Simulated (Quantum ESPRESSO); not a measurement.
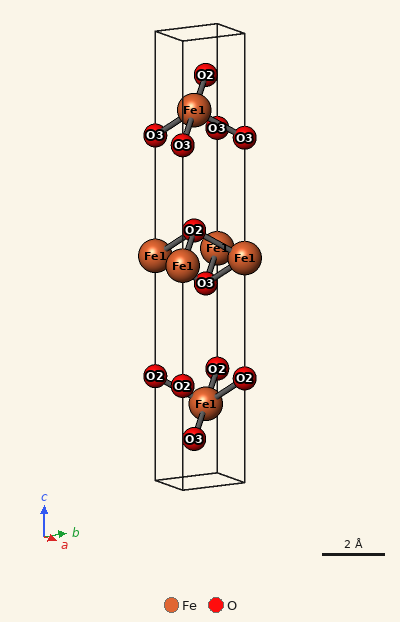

*The structure as given in the input (ball-and-stick view of the cell 3 times as large as that of the calculation, set on its symmetry axes, seen slightly off an axis; atoms are numbered from 1 in the order of the input). An atom can appear more than once, as a periodic image.*

# Projected density-of-states run, with input and output: FeO₂ (part 1 of 3)

- system: FeO₂ (R-3m, 3 atoms in the cell)
- method: Kohn-Sham DFT of a periodic cell, PBEsol, DFT+U, GBRV 1.5 PBEsol, spin-polarised (Quantum ESPRESSO 7.5)

The structure derives from a Materials Project entry.

Log:
```
This program is part of the open-source Quantum ESPRESSO suite
     for quantum simulation of materials; please cite
         "P. Giannozzi et al., J. Phys.:Condens. Matter 21 395502 (2009);
         "P. Giannozzi et al., J. Phys.:Condens. Matter 29 465901 (2017);
         "P. Giannozzi et al., J. Chem. Phys. 152 154105 (2020);
          URL
     in publications or presentations arising from this work. More details at

     Message from routine setup:
     using ibrav=0 with symmetry is DISCOURAGED, use correct ibrav instead

     K-points division:     npool     =       2
     Subspace diagonalization in iterative solution of the eigenvalue problem:
     a serial algorithm will be used

     G-vector sticks info
     --------------------
     sticks:   dense  smooth     PW     G-vecs:    dense   smooth      PW
     Sum        1905     961    311                41175    14655    2743

     Using Slab Decomposition

     bravais-lattice index     =            0
     lattice parameter (alat)  =       8.0000  a.u.
     unit-cell volume          =     257.4134 (a.u.)^3
     number of atoms/cell      =            3
     number of atomic types    =            2
     number of electrons       =        28.00
     number of Kohn-Sham states=           24
     kinetic-energy cutoff     =      56.0000  Ry
     charge density cutoff     =     448.0000  Ry
     scf convergence threshold =      6.0E-10
     mixing beta               =       0.3000
     number of iterations used =            8  plain     mixing
     Exchange-correlation= SLA  PW   PSX  PSC
                           (   1   4  10   8   0   0   0)
     Hubbard projectors: ortho-atomic
     Hubbard parameters of DFT+U (Dudarev formulation) in eV:
     U(Fe-3d) =  5.0000

     Internal variables: lda_plus_u =T, lda_plus_u_kind = 0

     Internal variables: orbital_resolved =F, hub_pot_fix =F, apply_U = F

     celldm(1)=   8.000000  celldm(2)=   0.000000  celldm(3)=   0.000000
     celldm(4)=   0.000000  celldm(5)=   0.000000  celldm(6)=   0.000000

     crystal axes: (cart. coord. in units of alat)
               a(1) = (   0.353344   0.204003   1.162451 )
               a(2) = (  -0.353344   0.204003   1.162451 )
               a(3) = (   0.000000  -0.408007   1.162451 )

     reciprocal axes: (cart. coord. in units 2 pi/alat)
               b(1) = (  1.415051  0.816980  0.286751 )
               b(2) = ( -1.415051  0.816980  0.286751 )
               b(3) = ( -0.000000 -1.633960  0.286751 )

     PseudoPot. # 1 for Fe read from file:
     fe_pbesol_v1.5.uspp.F.UPF
     Pseudo is Ultrasoft + core correction, Zval = 16.0
     Generated by new atomic code, or converted to UPF format
     Using radial grid of  861 points,  6 beta functions with:
                l(1) =   0
                l(2) =   0
                l(3) =   1
                l(4) =   1
                l(5) =   2
                l(6) =   2
     Q(r) pseudized with  8 coefficients,  rinner =    1.000   1.000   1.000
                                                       1.000   1.000

     PseudoPot. # 2 for O  read from file:
     o_pbesol_v1.2.uspp.F.UPF
     Pseudo is Ultrasoft + core correction, Zval =  6.0
     Generated by new atomic code, or converted to UPF format
     Using radial grid of  737 points,  5 beta functions with:
                l(1) =   0
                l(2) =   0
                l(3) =   1
                l(4) =   1
                l(5) =   2
     Q(r) pseudized with  8 coefficients,  rinner =    0.900   0.900   0.900
                                                       0.900   0.900

     atomic species   valence    mass     pseudopotential
     Fe               16.00    55.84500     Fe( 1.00)
     O                 6.00    15.99900     O ( 1.00)

     Starting magnetic structure
     atomic species   magnetization
     Fe              0.188
     O               0.000

     12 Sym. Ops., with inversion, found

   Cartesian axes

     site n.     atom                  positions (alat units)
         1        Fe     tau(   1) = (   0.0000000  -0.0000000   1.7436758  )
         2        O      tau(   2) = (  -0.0000000  -0.0000000   0.8093585  )
         3        O      tau(   3) = (   0.0000000  -0.0000000   2.6779930  )

     number of k points=    32  Fermi-Dirac smearing, width (Ry)=  0.0037
                       cart. coord. in units 2pi/alat
        k(    1) = (   0.0000000   0.0000000   0.0000000), wk =   0.0046296
        k(    2) = (  -0.0000000  -0.2723266   0.0477918), wk =   0.0277778
        k(    3) = (  -0.0000000  -0.5446532   0.0955835), wk =   0.0277778
        k(    4) = (   0.0000000   0.8169798  -0.1433753), wk =   0.0138889
        k(    5) = (  -0.2358418  -0.1361633   0.0955835), wk =   0.0277778
        k(    6) = (  -0.2358418  -0.4084899   0.1433753), wk =   0.0555556
        k(    7) = (  -0.2358418   0.9531431  -0.0955835), wk =   0.0555556
        k(    8) = (  -0.2358418   0.6808165  -0.0477918), wk =   0.0555556
        k(    9) = (  -0.2358418   0.4084899   0.0000000), wk =   0.0277778
        k(   10) = (  -0.4716835  -0.2723266   0.1911670), wk =   0.0277778
        k(   11) = (  -0.4716835   1.0893064  -0.0477918), wk =   0.0555556
        k(   12) = (  -0.4716835   0.8169798   0.0000000), wk =   0.0277778
        k(   13) = (   0.7075253   0.4084899  -0.2867506), wk =   0.0138889
        k(   14) = (  -0.0000000   0.0000000   0.1433753), wk =   0.0092593
        k(   15) = (  -0.0000000  -0.2723266   0.1911670), wk =   0.0277778
        k(   16) = (  -0.0000000   1.0893064  -0.0477918), wk =   0.0277778
        k(   17) = (  -0.0000000   0.8169798   0.0000000), wk =   0.0277778
        k(   18) = (  -0.0000000   0.5446532   0.0477918), wk =   0.0277778
        k(   19) = (  -0.2358418  -0.1361633   0.2389588), wk =   0.0277778
        k(   20) = (  -0.2358418   1.2254697   0.0000000), wk =   0.0555556
        k(   21) = (  -0.2358418   0.9531431   0.0477918), wk =   0.0555556
        k(   22) = (  -0.2358418   0.6808165   0.0955835), wk =   0.0555556
        k(   23) = (   0.9433670   0.5446532  -0.2389588), wk =   0.0277778
        k(   24) = (   0.9433670   0.2723266  -0.1911670), wk =   0.0555556
        k(   25) = (   0.9433670  -0.0000000  -0.1433753), wk =   0.0277778
        k(   26) = (   0.7075253   0.4084899  -0.1433753), wk =   0.0277778
        k(   27) = (  -0.0000000   0.0000000   0.2867506), wk =   0.0092593
        k(   28) = (  -0.0000000   1.3616330   0.0477918), wk =   0.0277778
        k(   29) = (  -0.0000000   1.0893064   0.0955835), wk =   0.0277778
        k(   30) = (   1.1792088   0.6808165  -0.1911670), wk =   0.0277778
        k(   31) = (   1.1792088   0.4084899  -0.1433753), wk =   0.0277778
        k(   32) = (   0.0000000   0.0000000  -0.4301258), wk =   0.0046296

     Dense  grid:    41175 G-vectors     FFT dimensions: (  72,  72,  72)

     Smooth grid:    14655 G-vectors     FFT dimensions: (  48,  48,  48)

     Check: negative core charge=   -0.000020
     Generating pointlists ...
     new r_m :   0.1928 (alat units)  1.5426 (a.u.) for type    1
     new r_m :   0.1928 (alat units)  1.5426 (a.u.) for type    2

     Initial potential from superposition of free atoms

     starting charge      27.0000, renormalised to      28.0000

     STARTING HUBBARD OCCUPATIONS:

     =================== HUBBARD OCCUPATIONS ===================
     ------------------------ ATOM    1 ------------------------
     Tr[ns(  1)] (up, down, total) =   5.00000  0.00000  5.00000
     Atomic magnetic moment for atom   1 =   5.00000
     SPIN  1
     eigenvalues:
       1.000  1.000  1.000  1.000  1.000
     eigenvectors (columns):
       1.000  0.000  0.000  0.000  0.000
       0.000  1.000  0.000  0.000  0.000
       0.000  0.000  1.000  0.000  0.000
       0.000  0.000  0.000  1.000  0.000
       0.000  0.000  0.000  0.000  1.000
     occupation matrix ns (before diag.):
       1.000  0.000  0.000  0.000  0.000
       0.000  1.000  0.000  0.000  0.000
       0.000  0.000  1.000  0.000  0.000
       0.000  0.000  0.000  1.000  0.000
       0.000  0.000  0.000  0.000  1.000
     SPIN  2
     eigenvalues:
       0.000  0.000  0.000  0.000  0.000
     eigenvectors (columns):
       1.000  0.000  0.000  0.000  0.000
       0.000  1.000  0.000  0.000  0.000
       0.000  0.000  1.000  0.000  0.000
       0.000  0.000  0.000  1.000  0.000
       0.000  0.000  0.000  0.000  1.000
     occupation matrix ns (before diag.):
       0.000  0.000  0.000  0.000  0.000
       0.000  0.000  0.000  0.000  0.000
       0.000  0.000  0.000  0.000  0.000
       0.000  0.000  0.000  0.000  0.000
       0.000  0.000  0.000  0.000  0.000

     Number of occupied Hubbard levels =    5.0000

     Atomic wfc used for Hubbard projectors are orthogonalized

     Starting wfcs are   21 randomized atomic wfcs +    3 random wfcs

     Self-consistent Calculation

     iteration #  1     ecut=    56.00 Ry     beta= 0.30
     Davidson diagonalization with overlap
     ethr =  1.00E-02,  avg # of iterations =  4.7

     =================== HUBBARD OCCUPATIONS ===================
     ------------------------ ATOM    1 ------------------------
     Tr[ns(  1)] (up, down, total) =   4.45216  0.34475  4.79691
     Atomic magnetic moment for atom   1 =   4.10741
     SPIN  1
     eigenvalues:
       0.756  0.756  0.978  0.978  0.984
     eigenvectors (columns):
       0.000 -0.000  0.000  0.000  1.000
      -0.672  0.433  0.314  0.511 -0.000
       0.433  0.672 -0.511  0.314 -0.000
      -0.325 -0.504 -0.682  0.419 -0.000
       0.504 -0.325  0.419  0.682 -0.000
     occupation matrix ns (before diag.):
       0.984 -0.000  0.000 -0.000 -0.000
      -0.000  0.836 -0.000  0.000  0.107
       0.000 -0.000  0.836  0.107 -0.000
      -0.000  0.000  0.107  0.898  0.000
      -0.000  0.107 -0.000  0.000  0.898
     SPIN  2
     eigenvalues:
       0.034  0.036  0.036  0.119  0.119
     eigenvectors (columns):
       1.000  0.000 -0.000  0.000  0.000
       0.000 -0.245  0.641  0.630  0.363
       0.000  0.641  0.245 -0.363  0.630
       0.000  0.680  0.260  0.343 -0.594
       0.000 -0.260  0.680 -0.594 -0.343
     occupation matrix ns (before diag.):
       0.034  0.000  0.000 -0.000 -0.000
       0.000  0.080  0.000 -0.000 -0.042
       0.000  0.000  0.080 -0.042 -0.000
      -0.000 -0.000 -0.042  0.075  0.000
      -0.000 -0.042 -0.000  0.000  0.075

     Number of occupied Hubbard levels =    4.7969

     total energy              =    -313.95076298 Ry
     estimated scf accuracy    <       1.49876096 Ry

     total magnetization       =     4.00 Bohr mag/cell
     absolute magnetization    =     4.30 Bohr mag/cell

     iteration #  2     ecut=    56.00 Ry     beta= 0.30
     Davidson diagonalization with overlap
     ethr =  5.35E-03,  avg # of iterations =  1.6

     total energy              =    -313.95966595 Ry
     estimated scf accuracy    <       2.61547628 Ry

     total magnetization       =     2.21 Bohr mag/cell
     absolute magnetization    =     2.65 Bohr mag/cell

     iteration #  3     ecut=    56.00 Ry     beta= 0.30
     Davidson diagonalization with overlap
     ethr =  5.35E-03,  avg # of iterations =  1.0

     total energy              =    -314.33668256 Ry
     estimated scf accuracy    <       0.25405760 Ry

     total magnetization       =     4.00 Bohr mag/cell
     absolute magnetization    =     4.23 Bohr mag/cell

     iteration #  4     ecut=    56.00 Ry     beta= 0.30
     Davidson diagonalization with overlap
     ethr =  9.07E-04,  avg # of iterations =  1.0

     total energy              =    -314.37949665 Ry
     estimated scf accuracy    <       0.03626954 Ry

     total magnetization       =     4.00 Bohr mag/cell
     absolute magnetization    =     4.14 Bohr mag/cell

     iteration #  5     ecut=    56.00 Ry     beta= 0.30
     Davidson diagonalization with overlap
     ethr =  1.30E-04,  avg # of iterations =  1.4

     total energy              =    -314.37122082 Ry
     estimated scf accuracy    <       0.05601471 Ry

     total magnetization       =     4.00 Bohr mag/cell
     absolute magnetization    =     4.25 Bohr mag/cell

     iteration #  6     ecut=    56.00 Ry     beta= 0.30
     Davidson diagonalization with overlap
     ethr =  1.30E-04,  avg # of iterations =  1.5

     total energy              =    -314.37743850 Ry
     estimated scf accuracy    <       0.00073465 Ry

     total magnetization       =     4.00 Bohr mag/cell
     absolute magnetization    =     4.18 Bohr mag/cell

     iteration #  7     ecut=    56.00 Ry     beta= 0.30
     Davidson diagonalization with overlap
     ethr =  2.62E-06,  avg # of iterations =  3.0

     total energy              =    -314.37762135 Ry
     estimated scf accuracy    <       0.00010312 Ry

     total magnetization       =     4.00 Bohr mag/cell
     absolute magnetization    =     4.18 Bohr mag/cell

     iteration #  8     ecut=    56.00 Ry     beta= 0.30
     Davidson diagonalization with overlap
     ethr =  3.68E-07,  avg # of iterations =  1.5

     total energy              =    -314.37761834 Ry
     estimated scf accuracy    <       0.00023469 Ry

     total magnetization       =     4.00 Bohr mag/cell
     absolute magnetization    =     4.19 Bohr mag/cell

     iteration #  9     ecut=    56.00 Ry     beta= 0.30
     Davidson diagonalization with overlap
     ethr =  3.68E-07,  avg # of iterations =  1.5

     total energy              =    -314.37763334 Ry
     estimated scf accuracy    <       0.00002471 Ry

     total magnetization       =     4.00 Bohr mag/cell
     absolute magnetization    =     4.18 Bohr mag/cell

     iteration # 10     ecut=    56.00 Ry     beta= 0.30
     Davidson diagonalization with overlap
     ethr =  8.82E-08,  avg # of iterations =  1.0

     total energy              =    -314.37763198 Ry
     estimated scf accuracy    <       0.00001042 Ry

     total magnetization       =     4.00 Bohr mag/cell
     absolute magnetization    =     4.18 Bohr mag/cell

     iteration # 11     ecut=    56.00 Ry     beta= 0.30
     Davidson diagonalization with overlap
     ethr =  3.72E-08,  avg # of iterations =  1.1

     total energy              =    -314.37763351 Ry
     estimated scf accuracy    <       0.00000012 Ry

     total magnetization       =     4.00 Bohr mag/cell
     absolute magnetization    =     4.18 Bohr mag/cell

     iteration # 12     ecut=    56.00 Ry     beta= 0.30
     Davidson diagonalization with overlap
     ethr =  4.31E-10,  avg # of iterations =  2.0

     total energy              =    -314.37763365 Ry
     estimated scf accuracy    <       0.00000002 Ry

     total magnetization       =     4.00 Bohr mag/cell
     absolute magnetization    =     4.18 Bohr mag/cell

     iteration # 13     ecut=    56.00 Ry     beta= 0.30
     Davidson diagonalization with overlap
     ethr =  6.84E-11,  avg # of iterations =  2.0

     total energy              =    -314.37763370 Ry
     estimated scf accuracy    <          9.8E-09 Ry

     total magnetization       =     4.00 Bohr mag/cell
     absolute magnetization    =     4.18 Bohr mag/cell

     iteration # 14     ecut=    56.00 Ry     beta= 0.30
     Davidson diagonalization with overlap
     ethr =  3.49E-11,  avg # of iterations =  1.8

     Magnetic moment per site  (integrated on atomic sphere of radius R)
     atom   1 (R=0.193)  charge= 12.9221  magn=  3.6976
     atom   2 (R=0.193)  charge=  5.3438  magn= -0.0225
     atom   3 (R=0.193)  charge=  5.3438  magn= -0.0225

     End of self-consistent calculation
```

Time and hardware: the Quantum ESPRESSO run behind this (3 atoms in its input) took 2.1 min on 2 MPI ranks of Intel Xeon Platinum 8488C (Sapphire Rapids). The host was shared, so the time is rough.
